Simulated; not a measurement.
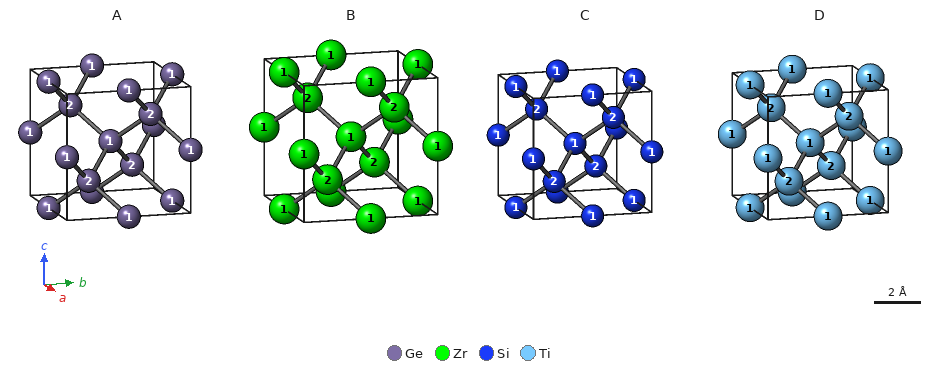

One structure type (space group Fd-3m for the parent) with different elements on its sites, each relaxed in cell and atoms to zero pressure (within 0.1 GPa). Style: ball-and-stick. Shown: the conventional cell (4 times the calculation's cell), slightly off an axis. Lengths and directions refer to the drawn axes.

Computed with DFT PBEsol, scalar-relativistic, plane waves, PAW. Set-up: plane-wave cutoff 420 eV; occupations gaussian; no spin polarisation. The k-mesh is chosen for each cell (12×12×12, 14×14×14). Smearing widths differ between the runs.

### Give the formulas, and rank the crystals by volume per atom, smallest first.

C = Si (20.0 Å³), D = Ti (21.0 Å³), A = Ge (22.8 Å³), B = Zr (28.9 Å³).

Run times: 4 of the runs behind this (PBEsol cell relaxation; inputs of 2 atoms) needed 5.8 to 14 s of wall time each, on one thread of Arm Neoverse V2. The hosts were shared, so the times are rough. The program was a development build.
